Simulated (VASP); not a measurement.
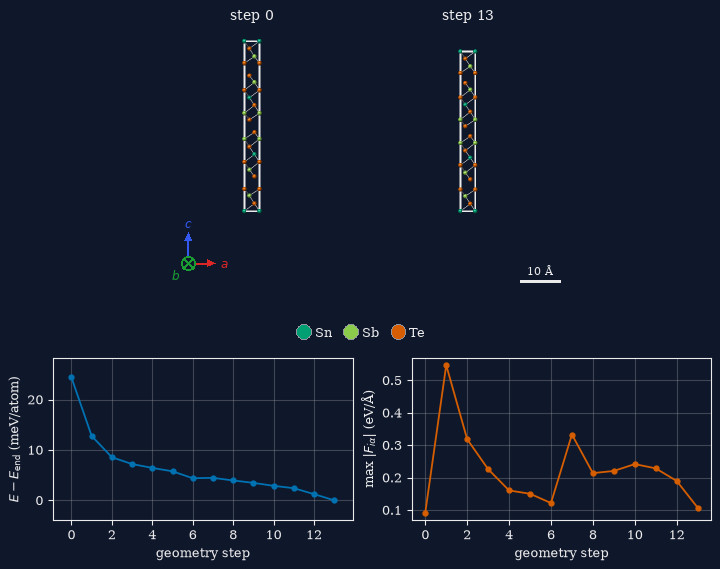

First and last geometry of a relaxation of crystalline SnSb2Te4 (set up in R-3m), with the history of the run. A ball-and-stick model of the conventional cell (3 times the calculation's cell), seen along the b axis. Lengths and directions refer to the drawn axes.

The run lets cell and atoms move.

Theory: Kohn-Sham DFT of a periodic cell, LDA, VASP PAW LDA potentials, recommended in VASP.

Input
```
SYSTEM = SnSb2Te4
PREC = Accurate
ENCUT = 350
EDIFF = 1E-7
ISMEAR = 0
SIGMA = 0.02
LREAL = .FALSE.
LASPH = .TRUE.
NELM = 100
ALGO = Normal
ISIF = 3
LWAVE = .FALSE.
LCHARG = .FALSE.
GGA = CA
IBRION = 2
NSW = 80
EDIFFG = -0.002
KPAR = 4
```

Launched with:
```bash
cat potpaw_LDA.64/Sn_d/POTCAR potpaw_LDA.64/Sb/POTCAR potpaw_LDA.64/Te/POTCAR > POTCAR
mpirun -np 4 vasp_std > vasp.out
```

Question: Did the run converge, and what did it change?

Answer: The run was cut off at its time limit before the relaxation converged, so the last structure is only a point on the way. Over 13 geometry steps the energy falls by 24.4 meV per atom. Largest force component: 0.092 eV/Å at the start, 0.11 eV/Å at the end. The pressure goes from −2.69 to 0.35 GPa. The largest moves relative to the cell, 0.22 Å, are those of Te atoms. By element the largest moves are Te 0.22 Å, Sb 0.11 Å. Sn stays in place. The volume changes by −8.9 %, with a = b 4.361 → 4.297 Å (−1.5 %), c 42.665 → 40.048 Å (−6.1 %). Some distances before and after: Te–Te 4.042 → 3.541 Å, Sn–Te 3.150 → 3.074 Å, Sb–Te 3.204 → 3.142 Å, Sb–Te 3.013 → 2.989 Å. The space group stays R-3m (No. 166). It ran on 4 threads of Intel(R) Xeon(R) Platinum 8488C (Sapphire Rapids), on a shared host.

Time and hardware: the LDA cell relaxation behind this (7 atoms in its input) was stopped at its time limit after 91 min of wall time on 4 MPI ranks of Intel Xeon Platinum 8488C (Sapphire Rapids). The machine was shared, so the time is rough.
